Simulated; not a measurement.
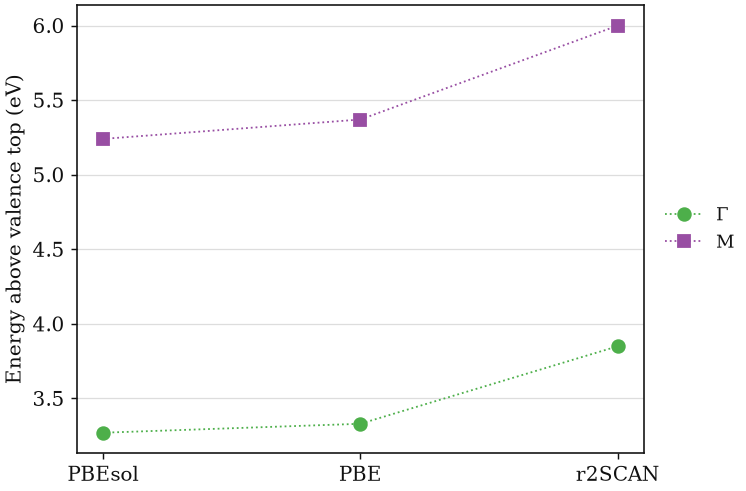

Lowest conduction level at each named k point, counted from the valence-band top at Γ, by several methods on one cell of AlGaN2, space group P3m1, 4 atoms in the cell, volume scaled by a factor 0.94; a = 3.081 Å, c = 4.993 Å (hexagonal axes). All runs are without spin-orbit coupling and carry no moments. The cell is at 19 GPa in PBE.

### Does r2SCAN shift these levels rigidly from PBE?

The shifts are +0.52 eV at Γ and +0.63 eV at M: a spread of 0.11 eV on a mean of 0.57 eV, so one shift describes them only roughly.

### How do the methods rank at Γ?

From low to high: PBEsol 3.27, PBE 3.33, r2SCAN 3.85 eV.

### Do the methods agree on which of these conduction levels is lowest?

Yes: all put it at Γ.

| method | program | Γ (eV) | M (eV) |
| --- | --- | --- | --- |
| PBEsol | unnamed code | 3.27 | 5.24 |
| PBE | unnamed code | 3.33 | 5.37 |
| r2SCAN | unnamed code | 3.85 | 6.00 |

Settings. PBEsol: built-in PAW, 10×10×5 k mesh, 420 eV cutoff, Fermi-Dirac smearing of 0.05 eV. PBE: built-in PAW, 10×10×5 k mesh, 420 eV cutoff, Fermi-Dirac smearing of 0.05 eV. r2SCAN: built-in PAW, 10×10×5 k mesh, 500 eV cutoff, Fermi-Dirac smearing of 0.05 eV.

These are three of the 4 methods that were run on this cell. LDA, GGA and most meta-GGA functionals understate gaps. The cell comes from a database of computed structures, and whether it is the stable form of this composition wasn't checked. PBEsol and r2SCAN: the PAW data sets were made with another functional.

Wall-clock times with 4 atoms in the input: PBEsol single point, 3.4 s on one thread of Intel Xeon at 2.3 GHz; PBE single point, 4.3 s on 2 threads of Intel Xeon at 2.7 GHz; r2SCAN single point, 5.5 s on one thread of Intel Xeon at 2.3 GHz. Launch command of the longest: `dft run input.yaml --threads 1 --pin off --max-ram 3584MiB --backend cpu --events-out ev --progress --plain --runs-dir out`. This isn't a like-for-like benchmark. The hosts were shared, so the times are rough. The program was a development build.
